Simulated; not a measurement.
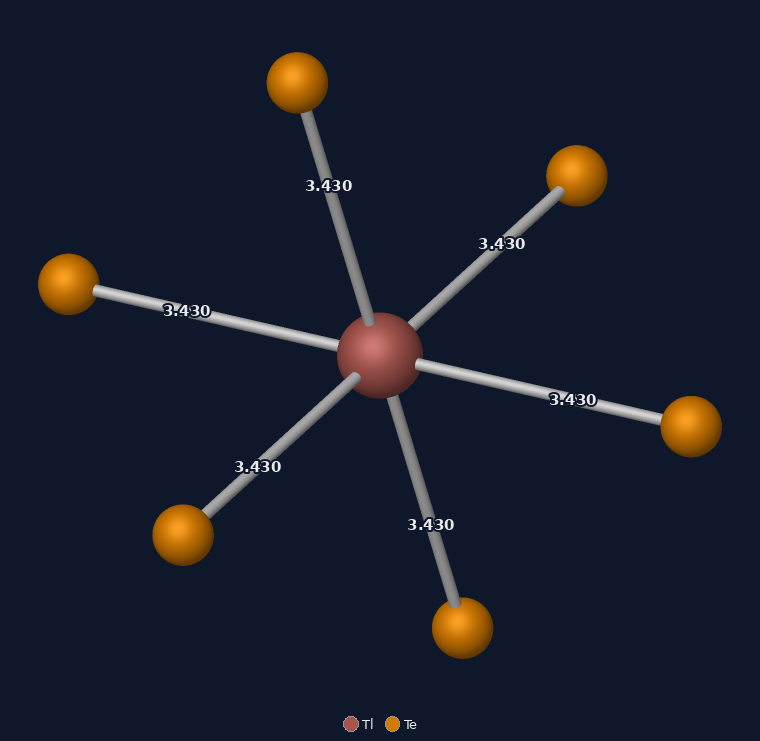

The surroundings of site Tl1 (at 0.000, 0.000, 0.000) in TlBiTe$_{2}$ (R-3m, No. 166), with bond lengths in Å.

Origin of the cell: a calculation's input that goes back to an entry of the Crystallography Open Database (an earlier step may have relaxed or displaced it).

```
CELL_PARAMETERS angstrom
4.55477 0.00000 0.00000
-2.27739 3.94455 0.00000
0.00000 0.00000 23.81657
ATOMIC_POSITIONS crystal
Tl 0.00000 0.00000 0.00000
Bi 0.66667 0.33333 0.83333
Te 0.00000 0.00000 0.75913
Te 0.33333 0.66667 0.90753
Tl 0.66667 0.33333 0.33333
Bi 0.33333 0.66667 0.16667
Te 0.66667 0.33333 0.09247
Te 0.00000 0.00000 0.24087
Tl 0.33333 0.66667 0.66667
Bi 0.00000 0.00000 0.50000
Te 0.33333 0.66667 0.42580
Te 0.66667 0.33333 0.57420
```

Bond valence s = exp((R0 − d)/b), R0 fitted to published crystal structures with b = 0.37 Å; R0 in Å: Tl+–Te 2.794.

Calculate the bond-valence sum of Tl1 from the bonds drawn.

Answer. 6 × 0.179 = 1.08 v.u., against a formal valence of 1: a close match.

Further R0 (Å): Bi3+–Te 2.884.

And over the whole structure?

Answer.
| site | x, y, z | formal valence | bond-valence sum | difference |
| --- | --- | --- | --- | --- |
| Tl1 | 0.000, 0.000, 0.000 | +1 | 1.08 | 0.08 |
| Bi1 | 0.667, 0.333, 0.833 | +3 | 2.78 | -0.22 |
| Te1 | 0.000, 0.000, 0.759 | −2 | 1.93 | -0.07 |

These sums include all anions within 5 Å. The global instability index (root mean square of the differences over all atoms) is 0.13 v.u.: moderate strain, common in real structures. The cell was not relaxed for this table, and a volume that is off by a few per cent shifts all sums together.

Time and hardware: the r2SCAN single point behind this (4 atoms in its input) took 6.1 s of wall time on 4 threads of Arm Neoverse N1, with a peak memory of 0.89 GiB. The command was `dft run input.yaml --threads 4 --pin off --max-ram 3686MiB --backend cpu --events-out ev --progress --plain --runs-dir out`. The host was shared with other jobs. The program was a development build.
